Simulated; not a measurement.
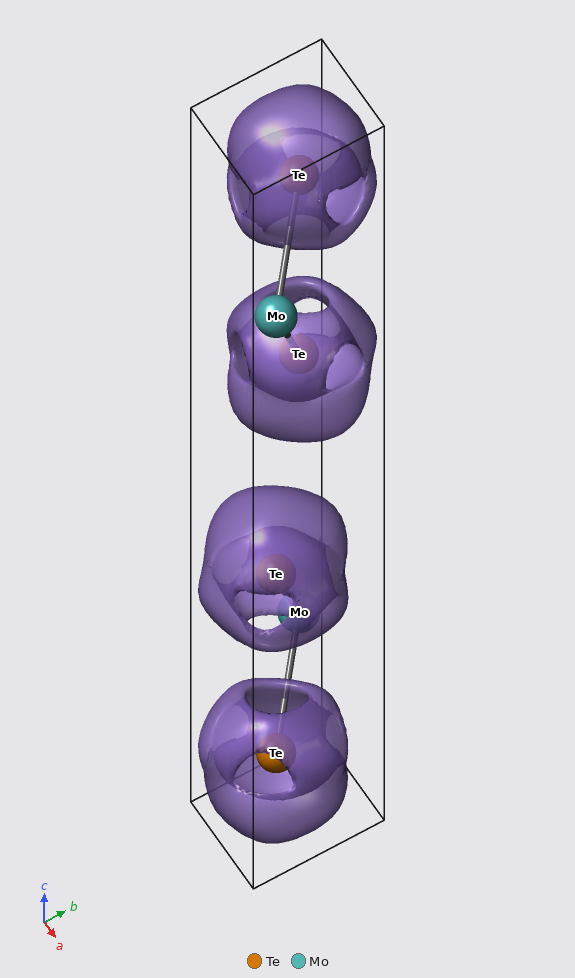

Figure. Te$_{2}$Mo. Isosurface of the electron localisation function at 0.55 (purple), seen at an oblique angle. Core shells and regions of very low density are left out. Sticks mark near contacts.

Space group P6₃/mmc; computed without spin polarisation.

Method: DFT r2SCAN, scalar-relativistic, plane waves, PAW.

In a PAW calculation such maps are meaningful between the atoms, not at the nuclei.

Where are the electrons localised?

The surface consists of four regions wrapped around Te (the valence shell of each), counted in one cell of 6 atoms. Regions shared between cells count once.

Values along some short contacts:
Te–Mo (2.72 Å): the ELF is about 0.55 at the midpoint.

Time and hardware: the r2SCAN single point behind this (6 atoms in its input) took 6.5 s on 8 threads of Intel Xeon Platinum 8259CL (Skylake/Cascade Lake), with a peak memory of 1.3 GiB. The host was shared with other jobs. The program was a development build.
